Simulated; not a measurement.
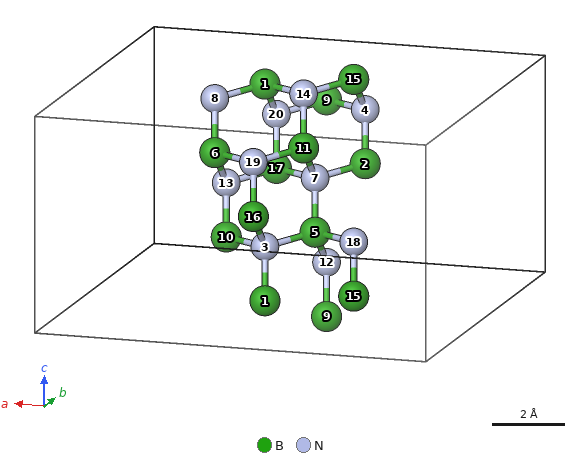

This is the input geometry for a relaxation of a wire of composition BN. Style: ball-and-stick. Shown: the cell of the calculation, with the vacuum cut short, from a free direction.

Case: wire along [1 1 1], 20 atoms a period.

These are results of an electronic-structure code, DFT PBE, scalar-relativistic, plane waves, PAW, not measurements.

Input
```yaml
crystal:
  lattice:
    - [13.4, 0.0, 0.0]
    - [0.0, 11.9, 0.0]
    - [0.0, 0.0, 6.2781594086]
  atoms:
    - { symbol: B, position: [0.555215536, 0.5, 0.0], spin: 0.3 }
    - { symbol: B, position: [0.3343533921, 0.5, 0.6666666667], spin: 0.3 }
    - { symbol: "N", position: [0.555215536, 0.5, 0.25], spin: 0.3 }
    - { symbol: "N", position: [0.3343533921, 0.5, 0.9166666667], spin: 0.3 }
    - { symbol: B, position: [0.444784464, 0.5, 0.3333333333], spin: 0.3 }
    - { symbol: B, position: [0.6656466079, 0.5, 0.6666666667], spin: 0.3 }
    - { symbol: "N", position: [0.444784464, 0.5, 0.5833333333], spin: 0.3 }
    - { symbol: "N", position: [0.6656466079, 0.5, 0.9166666667], spin: 0.3 }
    - { symbol: B, position: [0.3895689281, 0.392308914, 0.0], spin: 0.3 }
    - { symbol: B, position: [0.6104310719, 0.392308914, 0.3333333333], spin: 0.3 }
    - { symbol: B, position: [0.5, 0.607691086, 0.6666666667], spin: 0.3 }
    - { symbol: "N", position: [0.3895689281, 0.392308914, 0.25], spin: 0.3 }
    - { symbol: "N", position: [0.6104310719, 0.392308914, 0.5833333333], spin: 0.3 }
    - { symbol: "N", position: [0.5, 0.607691086, 0.9166666667], spin: 0.3 }
    - { symbol: B, position: [0.3895689281, 0.607691086, 0.0], spin: 0.3 }
    - { symbol: B, position: [0.6104310719, 0.607691086, 0.3333333333], spin: 0.3 }
    - { symbol: B, position: [0.5, 0.392308914, 0.6666666667], spin: 0.3 }
    - { symbol: "N", position: [0.3895689281, 0.607691086, 0.25], spin: 0.3 }
    - { symbol: "N", position: [0.6104310719, 0.607691086, 0.5833333333], spin: 0.3 }
    - { symbol: "N", position: [0.5, 0.392308914, 0.9166666667], spin: 0.3 }
basis:
  ecutwfc: 420
kpoints:
  mp_grid: { grid: [1, 1, 6] }
hamiltonian:
  xc: pbe
scf:
  occupations: { method: gaussian, width: 0.05 }
  lower_state_search: "off"
output:
  forces: true
  stress: true
  eigenvalues: true
  populations: true
  write_density: true
  write_potential: true
  elf: true
  volumetric_format: npy
magnetization:
  spin_polarized: true
relax:
  adjacent_minimum: "off"
  f_tol: 0.02
  max_steps: 45
  cell: { fix: [a, b, alpha, beta, gamma], stress_tol: 0.03 }
```

Launched with:
```bash
dft run input.yaml --threads 4 --pin off --max-ram 11264MiB --backend cpu --events-out ev --progress --plain --runs-dir out
```

Question: What does the optimiser find from here?

Answer: N7 moves most relative to the centre of the atoms: 1.44 Å. Largest moves by element: N 1.44 Å, B 1.23 Å. Along the periodic axis the drawn cell goes c 6.278 → 6.334 Å (+0.9 %). Near-neighbour distances that change, for instance: B1–N14 1.570 → 3.270 Å, B10–N12 3.005 → 1.451 Å, N3–B5 1.570 → 2.920 Å, B10–B16 2.563 → 2.187 Å. New near contacts form, among them: B10–N12 (3.01 → 1.45 Å), B16–N18 (3.01 → 1.45 Å). Near contacts open, among them: B1–N14 (1.57 → 3.27 Å), B1–N20 (1.57 → 3.27 Å), N3–B5 (1.57 → 2.92 Å), N7–B11 (1.57 → 3.27 Å). Bond angles that change, for instance: N3–B1–N8 109.5° → 175.5°, N4–B2–N7 109.5° → 173.1°, N13–B17–N20 109.5° → 166.9°. Over 17 accepted moves (18 points after the start) the energy falls by 19.326 eV per cell of the calculation. The largest force component goes from 4.6 to 0.012 eV/Å. The SCF was repeated once at an unchanged geometry on a basis and grid sized afresh for the cell, which shifted the energy by 5.5 meV per cell of the calculation at most. The program noted that the starting moments weren't kept. Cost: 4.4 min on 4 threads of Intel(R) Xeon(R) 6975P-C (Granite Rapids) (shared host), peak memory 1.9 GiB.

After the run, drawn alike:

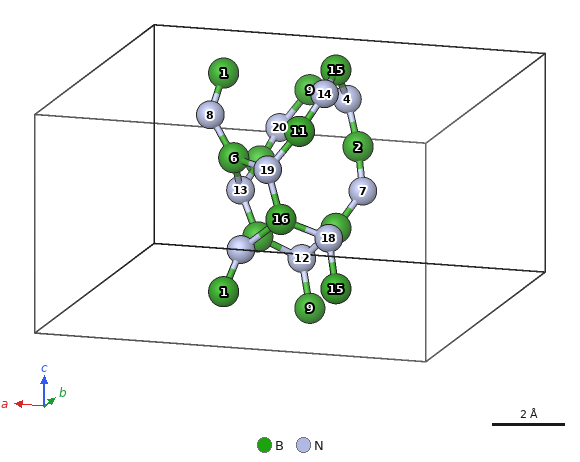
